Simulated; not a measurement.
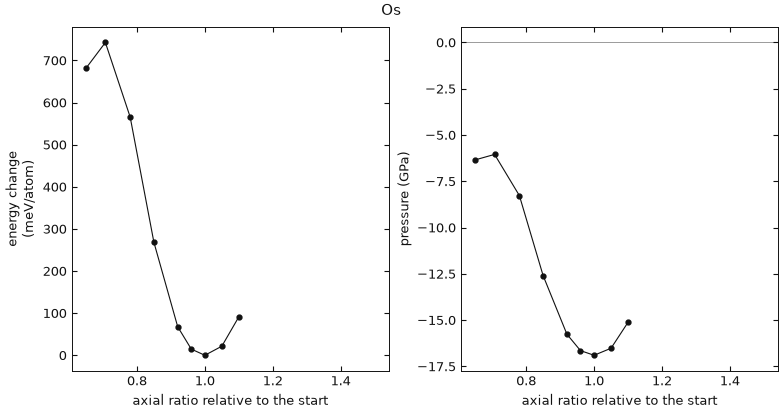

The plot gives the computed energy change and pressure against relative axial ratio for Os, space group Fm-3m (No. 225).

The given structure:
```yaml
crystal:
  lattice:
    - [0.00000, 1.94500, 1.94500]
    - [1.94500, 0.00000, 1.94500]
    - [1.94500, 1.94500, 0.00000]
  atoms:
    - { symbol: Os, position: [0.00000, 0.00000, 0.00000] }
```

Computed with an electronic-structure code: deformation of a crystal at fixed volume, lengths along the axis scaled against those across it, fractional coordinates fixed, by plane-wave density functional theory with PAW datasets, free energies less that of the undisturbed cell, pressure positive in compression; scalar-relativistic. Level: r2SCAN, no spin polarisation.

- wave cutoff: 500 eV
- k mesh: 24×24×24
- occupations: Gaussian
- smearing width: 0.15 eV
- k shift: (0, 0, 0) (mesh steps)
- start: as given
- path: tetragonal
- axis direction: (0, 0, 1) (Cartesian unit vector)

The points at relative axial ratio 1.200, 1.300, 1.414 and 1.500 are left out of the plot. What values does the calculation give there?

```json
{"axial ratio relative to the start": "1.200", "energy change (meV/atom)": "362", "pressure (GPa)": "-9.3"}
{"axial ratio relative to the start": "1.300", "energy change (meV/atom)": "751", "pressure (GPa)": "0.1"}
{"axial ratio relative to the start": "1.414", "energy change (meV/atom)": "1253", "pressure (GPa)": "14.2"}
{"axial ratio relative to the start": "1.500", "energy change (meV/atom)": "1628", "pressure (GPa)": "26.9"}
```

Note: reference crystal is not relaxed.

Timing: 13 of the runs behind this (r2SCAN single point) took 11 to 34 s of wall time each (median 26 s), on one thread of Arm Neoverse V1. Launch command: `dft run input.yaml --threads 1 --pin off --max-ram 2560MiB --backend cpu --events-out ev --progress --plain --runs-dir out`. The hosts were shared with other jobs. The program was a development build.
